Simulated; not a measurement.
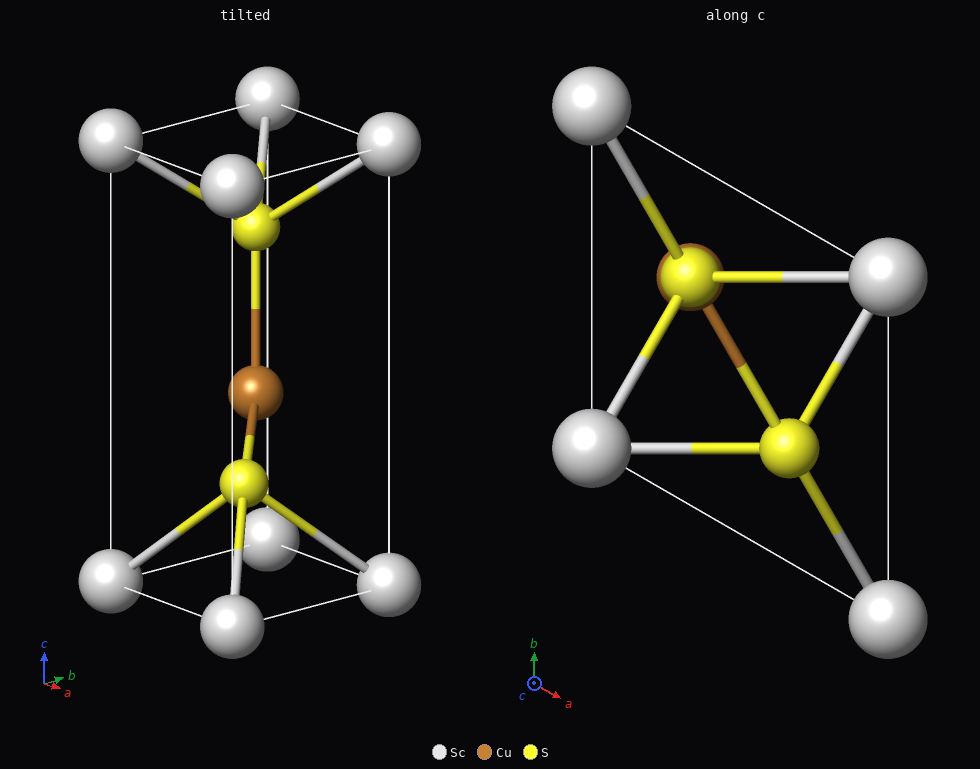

Ball-and-stick representation of a periodic structure, projected slightly off an axis and along the c axis. The parallelepiped is the conventional unit cell.

ScCuS$_{2}$, space group P3m1 (No. 156), a = 3.734 Å, b = 3.734 Å, c = 5.998 Å, α = 90.00°, β = 90.00°, γ = 120.00°. It goes back to a structure as deposited in the Crystallography Open Database. Earlier steps of the study may have refined or changed the cell and positions. It went into a calculation with the program.

This one geometry was computed with an electronic-structure code (DFT, plane waves, PAW) at six levels of theory: HSE06, LDA, PBE0, PBE, Hartree-Fock and dielectric-dependent PBE0 (fraction 1/eps_inf of PBE). It was relaxed beforehand with r2SCAN.

**Which level gives the highest pressure at this volume, and what does that say about its equilibrium volume?**

Highest: Hartree-Fock (13.5 GPa), which points to the largest equilibrium volume. Lowest, with the smallest volume: LDA (-5.8 GPa). Levels within 0.5 GPa of each other can't be told apart.

**How does the band gap change with the level of theory?**

LDA: a gap of 0.77 eV, indirect; PBE: a gap of 0.85 eV, indirect; dielectric-dependent PBE0 (fraction 1/eps_inf of PBE): a gap of 1.46 eV, indirect; HSE06: a gap of 1.88 eV, indirect; PBE0: a gap of 2.56 eV, indirect; Hartree-Fock: a gap of 8.82 eV, indirect.

**Collect the results in a table.**

| level | cutoff (eV) | k-mesh of the run's cell | gap (eV) | pressure (GPa) |
| --- | --- | --- | --- | --- |
| HSE06 | 420 | 6×6×4 | 1.88 | 0.9 |
| LDA | 420 | 12×12×4 | 0.77 | -5.8 |
| PBE0 | 420 | 6×6×4 | 2.56 | 0.8 |
| PBE | 420 | 12×12×4 | 0.85 | 1.2 |
| Hartree-Fock | 420 | 6×6×4 | 8.82 | 13.5 |
| dielectric-dependent PBE0 (fraction 1/eps_inf of PBE) | 420 | 6×6×4 | 1.46 | 1.0 |

Gaps are taken on the k-mesh, the band path or extra points of each run.

Run times: 6 timed runs behind this (inputs of 4 atoms) took 4 s to 2.3 min of wall time each (median 91 s), on 2 threads (processor not recorded). Of these: LDA single point, 4 s; PBE band structure, 5.8 s; PBE0 single point, 90 s; HSE06 single point, 91 s. Launch command: `dft run input.yaml --threads 2 --pin off --max-ram 2211MiB --backend cpu --events-out ev --progress --plain --runs-dir out`. Each time covers all that its run computed. The program was a development build.
